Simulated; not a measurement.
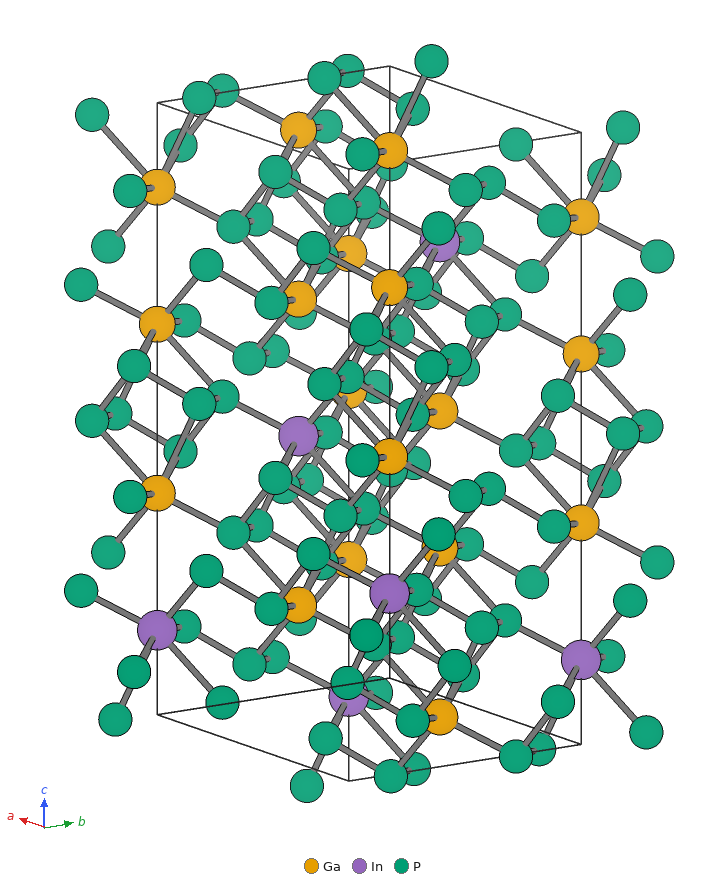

A ball-and-stick rendering, viewed from a general direction. One conventional unit cell is outlined, and atoms on its boundary appear in each equivalent place. Some neighbours outside the box are added. Cell: a = 7.222 Å, b = 7.222 Å, c = 19.642 Å, α = 90.00°, β = 90.00°, γ = 120.00°.

- Formula: InGa$_{3}$P$_{12}$.
- The structure has R3m (No. 160) symmetry and a rhombohedral (trigonal R) lattice.
- Atoms per cell: 48 (3 In, 9 Ga, 36 P).
- Ga is coordinated by six P at about 2.5 to 2.9 Å. Each In atom has six P at about 2.5 to 2.9 Å around it.
- Neighbours within bonding distance: P 4.
- The bonds build a three-dimensional framework.

Its origin is a structure as deposited in the Crystallography Open Database, with elements exchanged, so it need not be a known form of the compound. Earlier steps of the study, as a rule a relaxation of our own, may have changed the cell and positions, so they can lie some per cent off the listed ones. It was set up as input for a calculation with the program.

Run time: the r2SCAN cell relaxation behind this (16 atoms in its input) was stopped at its time limit after 11 min of wall time on 2 threads of AMD EPYC (Zen 3), with a peak memory of 1.5 GiB. The host was shared, so the time is rough. The program was a development build.
